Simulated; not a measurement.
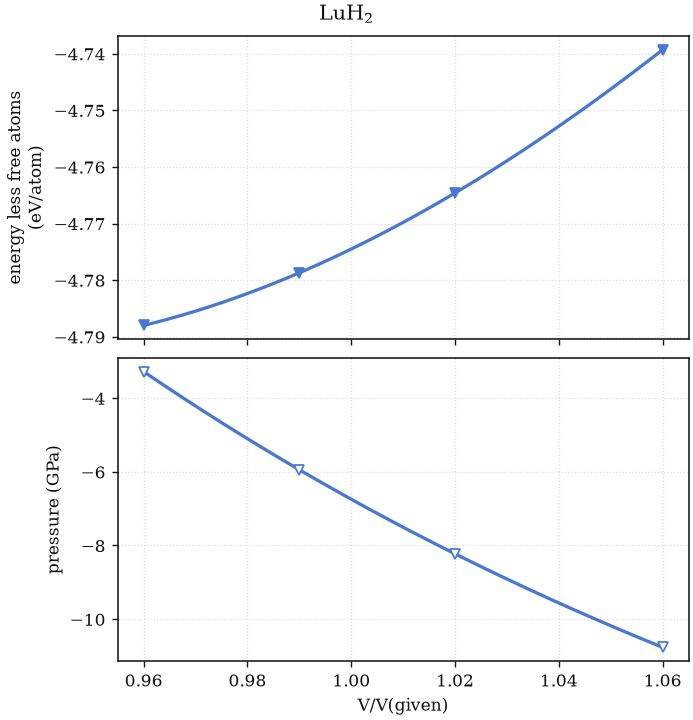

The plot gives the computed energy less free atoms and pressure against V/V(given) for LuH₂, space group Fm-3m (No. 225).

Structure:
```cif
data_structure
_symmetry_space_group_name_H-M 'P 1'
_symmetry_Int_Tables_number 1
_cell_length_a 3.5589
_cell_length_b 3.5589
_cell_length_c 3.5589
_cell_angle_alpha 60.000
_cell_angle_beta 60.000
_cell_angle_gamma 60.000
_cell_volume 31.87
loop_
_atom_site_label
_atom_site_type_symbol
_atom_site_fract_x
_atom_site_fract_y
_atom_site_fract_z
_atom_site_occupancy
Lu1 Lu 0.00000 0.00000 0.00000 1
H1 H 0.25000 0.25000 0.25000 1
H2 H 0.75000 0.75000 0.75000 1
```

Computed with an electronic-structure code: periodic Kohn-Sham DFT of a crystal at fixed atoms, scaled to the stated factor times the given cell; pressure positive in compression, energy less spherical unpolarised free atoms. Level: LDA.

- method: all-electron LAPW
- relativity: scalar
- k mesh: 8×8×8
- occupations: Fermi–Dirac
- smearing width: 0.02 eV
- basis error target: 1 (meV/atom)
- nucleus: Gaussian

V(given) is 10.62 Å³/atom.

### How does the energy less free atoms vary with V/V(given)?

It rises from −4.7880 eV/atom at V/V(given) 0.96 to −4.7393 eV/atom at 1.06.

### How does the pressure vary with V/V(given)?

It falls from −3.282 GPa at V/V(given) 0.96 to −10.766 GPa at 1.06.

Keep in mind: no spin-orbit coupling on heavy atoms; the volumes run don't bracket the minimum of the energy, so any equilibrium value is extrapolated.

Cost: 4 timed runs behind this (inputs of 3 atoms) took 5.8 to 6.5 s of wall time each, on one thread of Intel Xeon Platinum 8488C (Sapphire Rapids). Launch command: `dft run input.yaml --threads 1 --pin off --max-ram 4096MiB --backend cpu --events-out ev --progress --plain --runs-dir out`. The hosts were shared, and the program was a development build.
